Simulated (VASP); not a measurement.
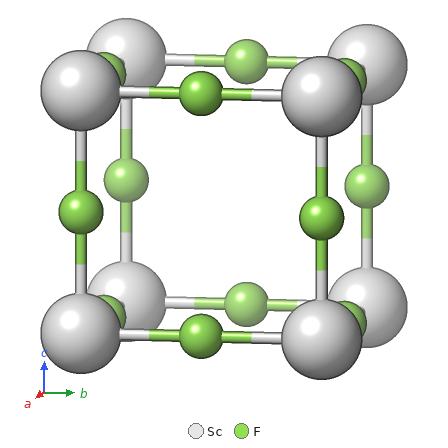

System: ScF₃, space group Pm-3m (No. 221). The picture shows the cell.

The given structure:
```yaml
crystal:
  lattice:
    - [3.98039, 0.00000, 0.00000]
    - [0.00000, 3.98039, 0.00000]
    - [0.00000, 0.00000, 3.98039]
  atoms:
    - { symbol: Sc, position: [0.00000, 0.00000, 0.00000] }
    - { symbol: F, position: [0.00000, 0.00000, 0.50000] }
    - { symbol: F, position: [0.00000, 0.50000, 0.00000] }
    - { symbol: F, position: [0.50000, 0.00000, 0.00000] }
```

How it was computed, with VASP 6.6.1: plane-wave DFT, no spin polarisation; elastic constants in Voigt order on the axes of the given cell. Level: LDA.

k mesh 5×5×5; occupations Fermi–Dirac; smearing width 0.05 eV; potentials VASP PAW LDA potentials, recommended; wave cutoff 600 eV; read at relaxed cell.

The cell shown is the relaxed one, at which the result was read.

Describe the result: the sound velocities against the direction of travel in the xy, xz and yz planes, from the elastic constants and the density.

Along x the longitudinal wave runs at 10.26 km/s and the transverse ones at 2.52 and 2.52 km/s, the same along y and z; along x + y they run at 7.90, 7.01 and 2.52 km/s (density 2.68 g/cm³). Over all directions E runs from 48 to 280 GPa, a ratio of 5.8, a strong anisotropy. E is 280 GPa along x, y and z alike, and 48 GPa along the body diagonal x + y + z. The Hill averages are K = 106 GPa and G = 44 GPa; K/G = 2.39.

Stiffness matrix C (GPa), Voigt order:
```csv
,xx,yy,zz,yz,xz,xy
xx,282.4,18.6,18.6,0.0,0.0,0.0
yy,18.6,282.4,18.6,0.0,0.0,0.0
zz,18.6,18.6,282.4,0.0,0.0,0.0
yz,0.0,0.0,0.0,17.0,0.0,0.0
xz,0.0,0.0,0.0,0.0,17.0,0.0
xy,0.0,0.0,0.0,0.0,0.0,17.0
```

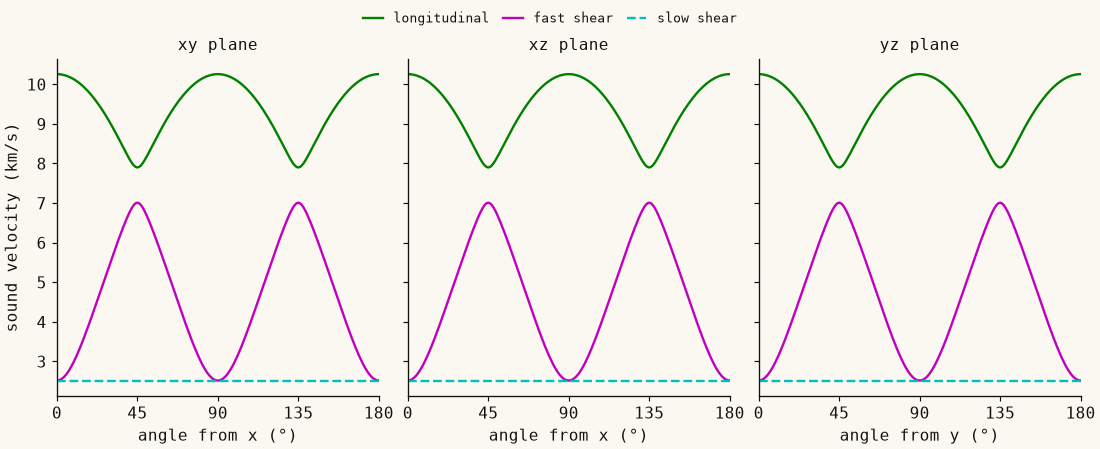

Cost: the LDA elastic-constant run behind this (4 atoms in its input) needed 12 min of wall time on one MPI rank of AMD EPYC 7R43 (Zen 3). Launch command: `mpirun -np 1 vasp_std > vasp.out`. The host was shared with other jobs.
